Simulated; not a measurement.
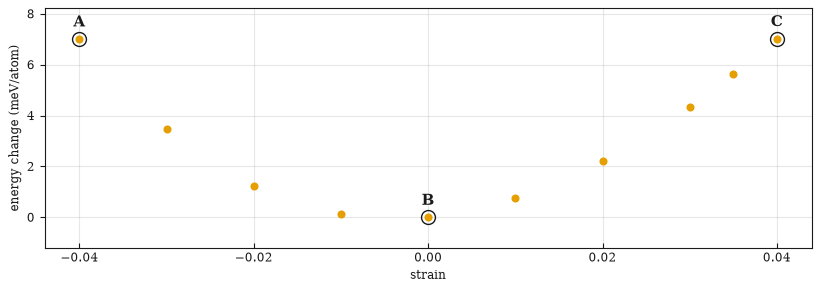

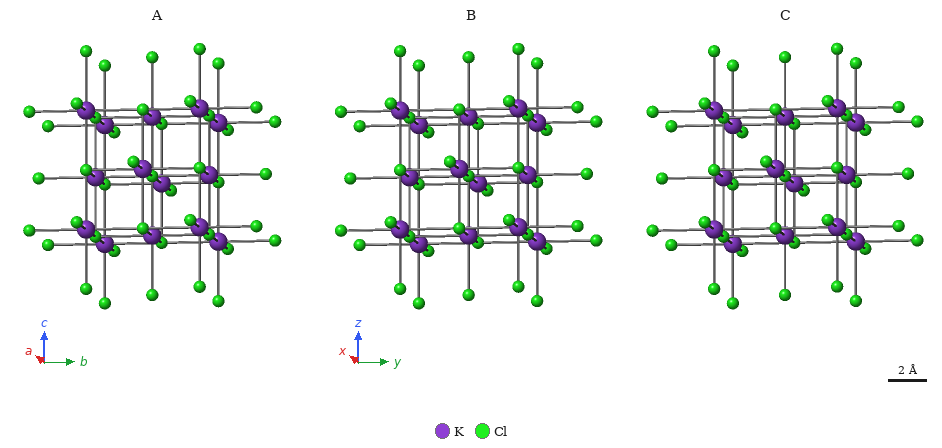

Solid KCl (Fm-3m): the cell is strained along y alone, with the atoms kept at their fractional coordinates. x, y and z are the Cartesian axes of the input. The lettered frames are marked on the plot. A ball-and-stick model of the conventional cell (4 times the calculation's cell), seen along the a axis, with a slight tilt. Lengths and directions refer to the drawn axes.

Method: DFT r2SCAN, scalar-relativistic, plane waves, PAW. Settings: plane-wave cutoff 500 eV; k-point mesh 6 × 6 × 6; occupations gaussian; smearing width 0.05 eV; no spin polarisation. Energies (free energies at the smearing named) are counted from the cell as listed in its source, which wasn't relaxed.

What does the scan show?

The lowest computed point lies at the strain 0.00 (0.00 meV/atom). At the ends of the scan the energy is 7.01 meV/atom (−0.04) and 7.02 meV/atom (0.04). The curvature at zero strain, (1/V) d²E/dε², is about 44 GPa; it is C₂₂ with clamped ions. The distortion takes the space group from Fm-3m to I4/mmm. At the strain −0.04 the cell of the drawing goes b 6.312 → 6.060 Å.

Time and hardware: 10 of the runs behind this (r2SCAN single point; inputs of 2 atoms) needed 5 to 9.6 s of wall time each (median 7.9 s), on one thread of Arm Neoverse N1 or Arm Neoverse V1. The hosts were shared, so the times are rough. The program was a development build.
